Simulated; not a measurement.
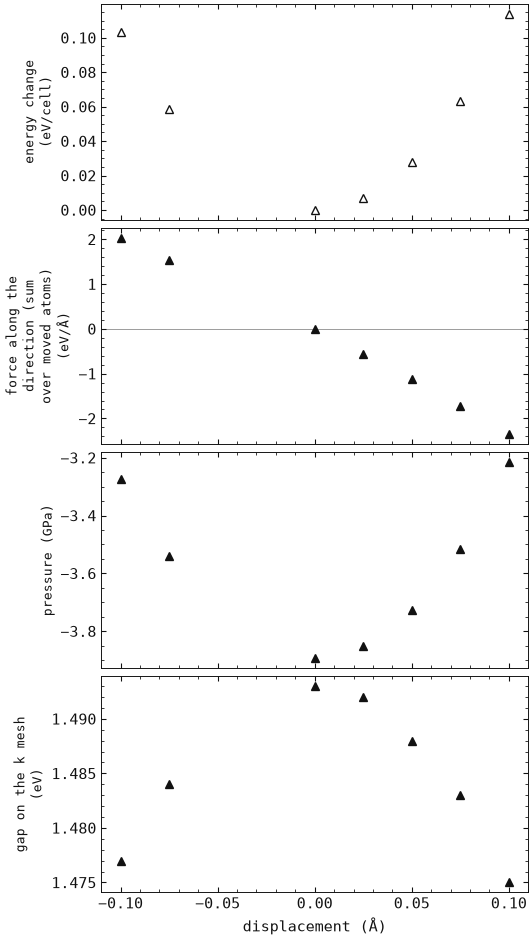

Plotted: energy change, force along the direction (sum over moved atoms), pressure and gap on the k mesh against displacement for SnO₂, space group I4_1/amd (No. 141).

Structure:
```xyz
6
Lattice="-2.0001 2.0001 5.1237 2.0001 -2.0001 5.1237 2.0001 2.0001 -5.1237" Properties=species:S:1:pos:R:3 pbc="T T T"
Sn    0.0000    2.0001    2.5618
Sn    0.0000    0.0000    0.0000
O     0.0000    0.0000    8.1623
O     0.0000    2.0001    4.6469
O     0.0000    0.0000    2.0851
O     0.0000    2.0001    0.4767
```

Calculation: one atom of a crystal moved along a line, all else fixed, by plane-wave density functional theory with PAW datasets, free energies less that of the undisturbed cell, pressure positive in compression; scalar-relativistic. Level: LDA, no spin polarisation.

wave cutoff 420 eV; k mesh 10×10×10; occupations Gaussian; smearing width 0.05 eV; k shift (0, 0, 0) (mesh steps); start as given; moved atom 1; direction (0, −0.6154, −0.7882) (Cartesian unit vector).

The points at displacement −0.0500 Å, −0.0250 Å and 0.0875 Å are left out of the plot. What values does the calculation give there?

```
displacement (Å)  energy change (eV/cell)  force along the direction (sum over moved atoms) (eV/Å)  pressure (GPa)  gap on the k mesh (eV)
         -0.0500                   0.0264                                                     1.05          -3.735                   1.489
         -0.0250                   0.0067                                                     0.53          -3.853                   1.492
          0.0875                   0.0867                                                    -2.03          -3.377                   1.479
```

Keep in mind: reference crystal is not relaxed.

Time and hardware: 10 of the runs behind this (LDA single point; inputs of 6 atoms) took 6.9 to 59 s of wall time each (median 32 s), on 2 threads of Arm Neoverse V2 or virtual AMD Turin (Zen 5). Launch command: `dft run input.yaml --threads 2 --pin off --max-ram 5120MiB --backend cpu --events-out ev --progress --plain --runs-dir out`. The hosts were shared, so the times are rough. The program was a development build.
